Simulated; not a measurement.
# FeCo: a changed input and its effect

System: FeCo (Pm-3m, 2 atoms in the cell).
Method of run A: DFT PBEsol, scalar-relativistic, plane waves, PAW, spin-polarised.

The structure derives from an entry of the Crystallography Open Database. Text and figures count atoms from 1; the logs count them from 0 in places.

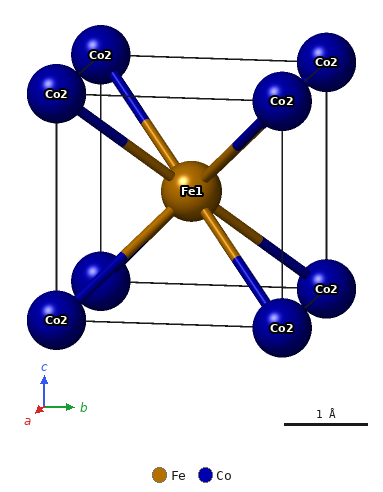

**Figure 1.** The structure (ball-and-stick view of the cell of the calculation, seen slightly off an axis; atoms are numbered from 1 in the order of the input).

**The input, run A**
```yaml
crystal:
  lattice:
    - [2.800416293, 0.0, 0.0]
    - [0.0, 2.800416293, 0.0]
    - [0.0, 0.0, 2.800416293]
  atoms:
    - { symbol: Fe, position: [0.5, 0.5, 0.5], spin: 3.02 }
    - { symbol: Co, position: [0.0, 0.0, 0.0], spin: 2.0 }
basis:
  ecutwfc: 420
kpoints:
  mp_grid: { grid: [21, 21, 24] }
hamiltonian:
  xc: pbesol
scf:
  occupations: { method: gaussian, width: 0.1 }
output:
  forces: true
  stress: true
  eigenvalues: true
  populations: true
magnetization:
  spin_polarized: true
```

Command:
```bash
dft run input.yaml --threads 2 --pin off --max-ram 5120MiB --backend cpu --events-out ev --progress --plain --runs-dir out
```

Hardware: 2 threads of AMD EPYC (Zen 5), 32 GiB of memory available, shared host.

**Output, shortened to warnings, some set-up lines, iterations and results (run A)**
```
Warning: crystal.symmetry: narrowed to the stabiliser of the k-point mesh — unitary ops 48 → 16; excluded 32 operations that carry a point of the 21×21×24 mesh (shift [0, 0, 0]) off the mesh (the run samples exactly the mesh kpoints.mp_grid names, as under crystal.symmetry.detect: false, and its converged state has the mesh's symmetry, not the crystal's; ε∞, the Born charges and the force …
Basis set: ecut = 420 eV, 437 PW (Γ), exchange–correlation on 40×40×40 points (8 copies of the dense FFT grid, shifted against one another)
Symmetry: 16 space group operations
k-points: 858 of 10584
Initial density: superposition of atomic densities (chi_scale 0.1, normalization cell)
[...]
SCF iter   1: F=—  HF=-9541.826844 eV  |F-HF|=—  |Δ(HF+E_count)|=         —  Δρ=1.01e-1 (↑5.95e-2 ↓1.01e-1)  dr2=3.10e0  dr2_m=2.12e-1  M=4.605 μB ∫|m|=4.671 μB  β_m=0.30  …
SCF iter   2: F=—  HF=-9540.808796 eV  |F-HF|=—  |Δ(HF+E_count)|=    1.02e0  Δρ=4.73e-2 (↑1.41e-2 ↓4.73e-2)  dr2=3.29e-1  dr2_m=1.38e-1  M=4.661 μB ∫|m|=4.757 μB  β_m=0.37  …
SCF iter   3: F=—  HF=-9541.301959 eV  |F-HF|=—  |Δ(HF+E_count)|=   4.93e-1  Δρ=1.93e-2 (↑1.93e-2 ↓1.68e-2)  dr2=3.90e-2  dr2_m=4.78e-2  M=4.608 μB ∫|m|=4.744 μB  β_m=0.48  …
SCF iter   4: F=—  HF=-9541.667717 eV  |F-HF|=—  |Δ(HF+E_count)|=   3.66e-1  Δρ=2.77e-2 (↑1.81e-2 ↓2.77e-2)  dr2=2.93e-1  dr2_m=1.48e-2  M=4.546 μB ∫|m|=4.703 μB  β_m=0.38  …
SCF iter   5: F=—  HF=-9541.794251 eV  |F-HF|=—  |Δ(HF+E_count)|=   1.27e-1  Δρ=8.11e-3 (↑7.42e-3 ↓8.11e-3)  dr2=2.30e-2  dr2_m=4.26e-3  M=4.518 μB ∫|m|=4.693 μB  β_m=0.69  …
SCF iter   6: F=—  HF=-9541.901803 eV  |F-HF|=—  |Δ(HF+E_count)|=   1.08e-1  Δρ=1.98e-3 (↑1.98e-3 ↓7.42e-4)  dr2=2.26e-4  dr2_m=2.98e-4  M=4.460 μB ∫|m|=4.664 μB  β_m=0.65  …
SCF iter   7: F=—  HF=-9541.901783 eV  |F-HF|=—  |Δ(HF+E_count)|=   2.04e-5  Δρ=9.04e-4 (↑9.04e-4 ↓6.57e-4)  dr2=2.55e-5  dr2_m=1.08e-4  M=4.459 μB ∫|m|=4.663 μB  β_m=0.83  …
SCF iter   8: F=—  HF=-9541.902204 eV  |F-HF|=—  |Δ(HF+E_count)|=   4.21e-4  Δρ=2.00e-4 (↑5.74e-5 ↓2.00e-4)  dr2=7.31e-6  dr2_m=1.33e-6  M=4.454 μB ∫|m|=4.661 μB  β_m=0.85  …
SCF iter   9: F=—  HF=-9541.902204 eV  |F-HF|=—  |Δ(HF+E_count)|=   7.20e-8  Δρ=3.64e-5 (↑2.77e-5 ↓3.64e-5)  dr2=5.56e-7  dr2_m=1.52e-8  M=4.454 μB ∫|m|=4.661 μB  β_m=0.87  …
SCF iter  10: F=—  HF=-9541.902204 eV  |F-HF|=—  |Δ(HF+E_count)|=   7.45e-8  Δρ=2.06e-6 (↑6.16e-7 ↓2.06e-6)  dr2=7.51e-10  dr2_m=2.27e-10  M=4.454 μB ∫|m|=4.661 μB  β_m=0.84  …
SCF iter  11: F=-9541.902204 eV  HF=-9541.902204 eV  |F-HF|=1.82e-10  |Δ(HF+E_count)|=   1.60e-9  Δρ=9.33e-7 (↑3.88e-7 ↓9.33e-7)  dr2=2.47e-10  dr2_m=3.52e-11  M=4.454 μB …
SCF 1 converged in 11 iterations: F = -9541.902204 eV  dr2 = 2.47e-10
SCF converged after 11 iterations
Magnetization: 4.4538 μB (18.7269 up, 14.2731 down)
Absolute magnetization: 4.6614 μB (∫|ρ↑−ρ↓|, with the PAW one-centre terms)
Spin contamination: 0.0668 ħ² per cell (⟨S²⟩ above its minimum at these occupations)
Per-site moments (μB) at R_I (Å): [(2.7214637857752386, 1.0004080560003112), (1.803622896439989, 1.0004080560003112)]
Free energy (F): -9541.902204 eV
Harris-Foulkes:  -9541.902204 eV  (|F-HF|=1.82e-10)
Internal energy: -9541.894540 eV  (E = F + TS)
E sigma→0 (E₀):  -9541.898372 eV
Entropy (-TS):   -0.007664 eV (-3.832 meV/atom)
Fermi energy:    19.230639 eV
--- Per-component energies (eV) ---
  E_band       = -450.585096
  E_kinetic    = 803.836425
  E_local      = -4875.147981  (includes V_loc(G=0)·N_el)
  E_nonlocal   = 676.886088
  E_hartree    = 2042.527816
  E_xc         = -274.981323
  E_vxc        = -356.087116  (∫ρ·V_xc dr)
  E_paw        = -2818.203858  (= ΣΔE_a)
  E_vpaw       = -785.127966  (= ΣTr[D̂ρ^β])
  E_aug_tail   = 0.000944  (compensation charges beyond the density's cutoff)
  E_ewald      = -5097.180272
  E_core_change = 0.367621  (= ΣΔE_core)
  E_smearing   = -0.007664  (= −TS)
  E_closure    = 0.000000  (closes the sum)
  Σ components = -9541.902204   (vs F -9541.902204, Δ=0.00e0)
--- Forces (eV/Å), atoms counted from 1 ---
  atom   1  Fe     0.00000000     0.00000000     0.00000000
  atom   2  Co    -0.00000000     0.00000000     0.00000000
  max |Σ_I F_I| component: 1.85e-29 eV/Å
--- Stress (GPa, compression-positive) ---
        0.074483       0.000000       0.000000
        0.000000       0.074483       0.000000
        0.000000       0.000000       0.070129
  P = ⅓ Tr σ = 0.0730 GPa (0.730 kbar)
--- Löwdin populations: 2 sites ---
  site symbol       q [e]    m [muB]
     0     Fe     15.7562     2.7890
     1     Co     16.7663     1.7985
  spilling = 0.014470 (of n_electrons = 33.000000)
```

The input of run B differs as follows (lines with − go, lines with + come):
```diff
-    - { symbol: Fe, position: [0.5, 0.5, 0.5], spin: 3.02 }
-    - { symbol: Co, position: [0.0, 0.0, 0.0], spin: 2.0 }
+    - { symbol: Fe, position: [0.5, 0.5, 0.5], spin: 2.99 }
+    - { symbol: Co, position: [0.0, 0.0, 0.0], spin: 1.98 }
-  mp_grid: { grid: [21, 21, 24] }
+  mp_grid: { grid: [12, 12, 12] }
```

What does this change do to the results?

With the same functional and potentials, run B lies 1.5 meV per atom lower (other lines of the input change too). The pressure goes from 0.07 to 0.42 GPa. The number of SCF iterations is the same. The irreducible k-points go from 858 to 84. On the same kind of shared host run B took about 0.12 times as long.

**Output, shortened to warnings, some set-up lines, iterations and results (run B)**
```
Basis set: ecut = 420 eV, 437 PW (Γ), exchange–correlation on 40×40×40 points (8 copies of the dense FFT grid, shifted against one another)
Symmetry: 48 space group operations
k-points: 84 of 1728
Initial density: superposition of atomic densities (chi_scale 0.1, normalization cell)
[...]
SCF iter   1: F=—  HF=-9541.765776 eV  |F-HF|=—  |Δ(HF+E_count)|=         —  Δρ=1.00e-1 (↑5.56e-2 ↓1.00e-1)  dr2=2.89e0  dr2_m=2.22e-1  M=4.583 μB ∫|m|=4.647 μB  β_m=0.30  …
SCF iter   2: F=—  HF=-9540.818531 eV  |F-HF|=—  |Δ(HF+E_count)|=   9.47e-1  Δρ=4.69e-2 (↑1.38e-2 ↓4.69e-2)  dr2=3.31e-1  dr2_m=1.32e-1  M=4.611 μB ∫|m|=4.707 μB  β_m=0.38  …
SCF iter   3: F=—  HF=-9541.328092 eV  |F-HF|=—  |Δ(HF+E_count)|=   5.10e-1  Δρ=1.93e-2 (↑1.93e-2 ↓1.68e-2)  dr2=4.24e-2  dr2_m=4.72e-2  M=4.564 μB ∫|m|=4.706 μB  β_m=0.48  …
SCF iter   4: F=—  HF=-9541.666991 eV  |F-HF|=—  |Δ(HF+E_count)|=   3.39e-1  Δρ=2.55e-2 (↑1.81e-2 ↓2.55e-2)  dr2=2.46e-1  dr2_m=1.74e-2  M=4.537 μB ∫|m|=4.694 μB  β_m=0.41  …
SCF iter   5: F=—  HF=-9541.823859 eV  |F-HF|=—  |Δ(HF+E_count)|=   1.57e-1  Δρ=8.60e-3 (↑8.60e-3 ↓6.67e-3)  dr2=2.15e-2  dr2_m=4.79e-3  M=4.522 μB ∫|m|=4.697 μB  β_m=0.71  …
SCF iter   6: F=—  HF=-9541.905055 eV  |F-HF|=—  |Δ(HF+E_count)|=   8.12e-2  Δρ=3.08e-3 (↑3.08e-3 ↓8.22e-4)  dr2=1.19e-3  dr2_m=4.46e-4  M=4.495 μB ∫|m|=4.691 μB  β_m=0.64  …
SCF iter   7: F=—  HF=-9541.905102 eV  |F-HF|=—  |Δ(HF+E_count)|=   4.75e-5  Δρ=8.81e-4 (↑8.81e-4 ↓5.98e-4)  dr2=4.02e-5  dr2_m=8.82e-5  M=4.497 μB ∫|m|=4.692 μB  β_m=0.82  …
SCF iter   8: F=—  HF=-9541.905247 eV  |F-HF|=—  |Δ(HF+E_count)|=   1.44e-4  Δρ=1.36e-4 (↑3.03e-5 ↓1.36e-4)  dr2=1.49e-6  dr2_m=1.06e-6  M=4.496 μB ∫|m|=4.692 μB  β_m=0.82  …
SCF iter   9: F=—  HF=-9541.905246 eV  |F-HF|=—  |Δ(HF+E_count)|=   8.68e-7  Δρ=2.60e-5 (↑2.60e-5 ↓1.93e-5)  dr2=3.13e-7  dr2_m=1.51e-8  M=4.496 μB ∫|m|=4.692 μB  β_m=0.89  …
SCF iter  10: F=—  HF=-9541.905246 eV  |F-HF|=—  |Δ(HF+E_count)|=   2.36e-8  Δρ=1.74e-6 (↑4.48e-7 ↓1.74e-6)  dr2=7.81e-10  dr2_m=1.61e-10  M=4.496 μB ∫|m|=4.692 μB  β_m=0.86  …
SCF iter  11: F=-9541.905246 eV  HF=-9541.905246 eV  |F-HF|=3.28e-9  |Δ(HF+E_count)|=  5.97e-10  Δρ=3.68e-6 (↑9.31e-7 ↓3.68e-6)  dr2=3.70e-9  dr2_m=4.18e-10  M=4.496 μB …
SCF 1 converged in 11 iterations: F = -9541.905246 eV  dr2 = 3.70e-9
SCF converged after 11 iterations
Magnetization: 4.4956 μB (18.7478 up, 14.2522 down)
Absolute magnetization: 4.6920 μB (∫|ρ↑−ρ↓|, with the PAW one-centre terms)
Spin contamination: 0.0640 ħ² per cell (⟨S²⟩ above its minimum at these occupations)
Per-site moments (μB) at R_I (Å): [(2.743969238954062, 1.0004080560003112), (1.8157299065317285, 1.0004080560003112)]
Free energy (F): -9541.905246 eV
Harris-Foulkes:  -9541.905246 eV  (|F-HF|=3.28e-9)
Internal energy: -9541.899511 eV  (E = F + TS)
E sigma→0 (E₀):  -9541.902378 eV
Entropy (-TS):   -0.005735 eV (-2.868 meV/atom)
Fermi energy:    19.222896 eV
--- Per-component energies (eV) ---
  E_band       = -450.852309
  E_kinetic    = 803.715989
  E_local      = -4874.709244  (includes V_loc(G=0)·N_el)
  E_nonlocal   = 676.840383
  E_hartree    = 2042.196852
  E_xc         = -274.986844
  E_vxc        = -356.094459  (∫ρ·V_xc dr)
  E_paw        = -2818.144939  (= ΣΔE_a)
  E_vpaw       = -785.001807  (= ΣTr[D̂ρ^β])
  E_aug_tail   = 0.000944  (compensation charges beyond the density's cutoff)
  E_ewald      = -5097.180272
  E_core_change = 0.367621  (= ΣΔE_core)
  E_smearing   = -0.005735  (= −TS)
  E_closure    = 0.000000  (closes the sum)
  Σ components = -9541.905246   (vs F -9541.905246, Δ=0.00e0)
--- Forces (eV/Å), atoms counted from 1 ---
  atom   1  Fe     0.00000000     0.00000000    -0.00000000
  atom   2  Co    -0.00000000     0.00000000     0.00000000
  max |Σ_I F_I| component: 4.08e-30 eV/Å
--- Stress (GPa, compression-positive) ---
        0.416388       0.000000       0.000000
        0.000000       0.416388       0.000000
        0.000000       0.000000       0.416388
  P = ⅓ Tr σ = 0.4164 GPa (4.164 kbar)
--- Löwdin populations: 2 sites ---
  site symbol       q [e]    m [muB]
     0     Fe     15.7525     2.8128
     1     Co     16.7652     1.8107
  spilling = 0.014614 (of n_electrons = 33.000000)
```

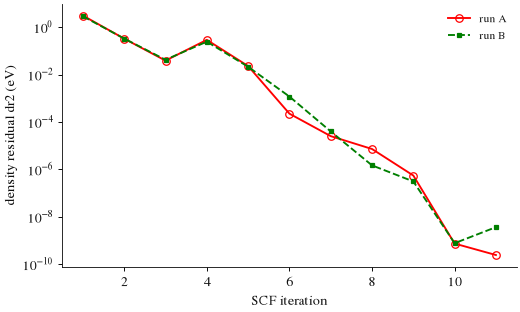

**Figure 2.** Convergence of the two runs: density residual dr2 against the SCF iteration. Run A takes 11 iterations in all, and run B takes 11.

**The two runs side by side**

| quantity | run A | run B |
| --- | --- | --- |
| outcome | converged | converged |
| free energy per atom (eV) | −4770.9511 | −4770.9526 |
| energy per atom, smearing taken to zero (eV) | −4770.9492 | −4770.9512 |
| gap on the mesh (eV) | 0.00 | 0.00 |
| net moment of the cell (μB) | 4.45 | 4.50 |
| absolute moment of the cell (μB) | 4.66 | 4.69 |
| pressure (GPa) | 0.07 | 0.42 |
| largest force (eV/Å) | 0.000 | 0.000 |
| SCF iterations | 11 | 11 |
| irreducible k-points | 858 | 84 |
| plane waves at Γ | 437 | 437 |
| wall time (shared host) | 18 s | 2.2 s |

For run A: Warnings: the k-point mesh lowers the symmetry that the run can use.
